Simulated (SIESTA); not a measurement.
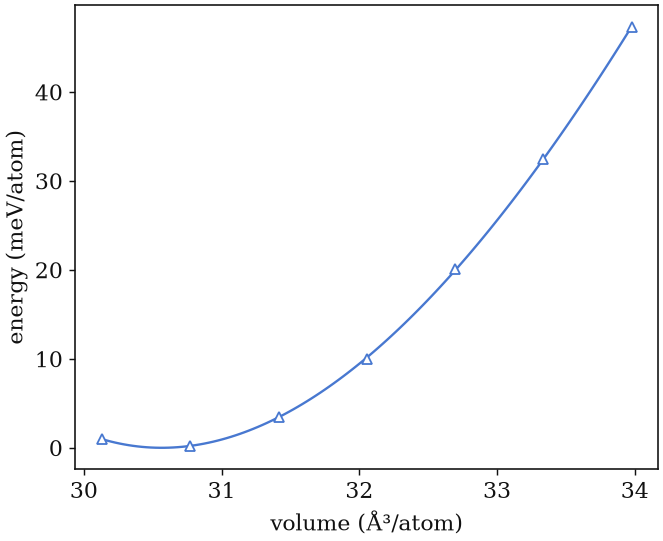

Plotted: energy against volume.

How it was computed, with SIESTA 5.4.2: DFT in numerical atomic orbitals with pseudopotentials, no spin polarisation; energies at scaled volumes of the given cell, shape and fractions fixed, counted from the fit's minimum, third-order Birch-Murnaghan fit. Level: PBEsol.

For which of these solids was it computed?
A. TePb, Pm-3m (No. 221)
B. Sr₃SnO, Pm-3m (No. 221)
C. SnPt, P6_3/mmc (No. 194)

Answer. A, TePb: energy from 0.26 meV/atom to 47.37 meV/atom, V0 30.57 Å³/atom, B0 49.3 GPa. The others give: Sr₃SnO, energy from 0.17 meV/atom to 21.13 meV/atom, V0 26.46 Å³/atom, B0 51.5 GPa; SnPt, energy from 0.20 meV/atom to 77.14 meV/atom, V0 20.31 Å³/atom, B0 147 GPa.

For SnPt, limits of the calculation: mulliken charges of long orbitals; short basis over semicore shells; spin-orbit coupling left out, heavy elements; the atomic fractions, and in a volume scan the shape, are frozen while scaling, which makes layered, chain and framework solids too stiff.

For Sr₃SnO, limits of the calculation: mulliken charges of long orbitals.

For TePb, limits of the calculation: mulliken charges of long orbitals; spin-orbit coupling left out, heavy elements.

Run times: 3 timed runs behind this (PBEsol equation of state; inputs of 2 to 5 atoms) needed 4.1 to 19 min of wall time each, on one thread of Arm Neoverse V2 or Intel Xeon Platinum 8488C (Sapphire Rapids). The hosts were shared, so the times are rough.
